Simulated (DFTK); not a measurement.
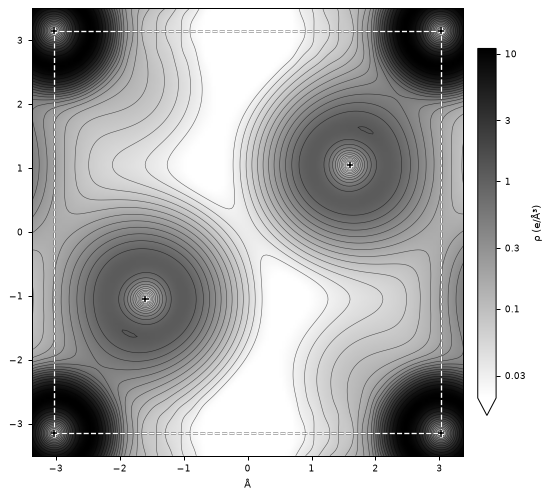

The valence charge density (pseudo) on a plane through atoms (crosses mark nuclei in the plane).

Level of theory: Kohn-Sham DFT of a periodic cell, PBE, sg15-PBE-1.2 (DFTK 0.8.2).

Candidates:
A. Si, a = 5.44 Å, b = 5.44 Å, c = 5.44 Å, α = 90.00°, β = 90.00°, γ = 90.00°. Space group Fd-3m; a cell that goes back to a database of computed crystals (as listed there, or changed since), not necessarily the ambient phase.
B. HfS2, a = 3.64 Å, b = 3.64 Å, c = 6.06 Å, α = 90.00°, β = 90.00°, γ = 120.00°. Space group P-3m1; a cell that goes back to a database of computed crystals (as listed there, or changed since), not necessarily the ambient phase.

Question: Which candidate gave the map?

Answer: Candidate B: HfS2 on the (110) plane of the conventional cell, which holds Hf and S. Hf–S (2.54 Å): ρ is about 0.46 e/Å³ halfway.

Wall-clock times: PBE band structure (2 atoms), 2.6 min; PBE single point (3 atoms), 7.9 min. They ran on one thread of Intel Xeon Platinum 8259CL (Skylake/Cascade Lake). This isn't a like-for-like benchmark. The hosts were shared with other jobs, which can slow a run.
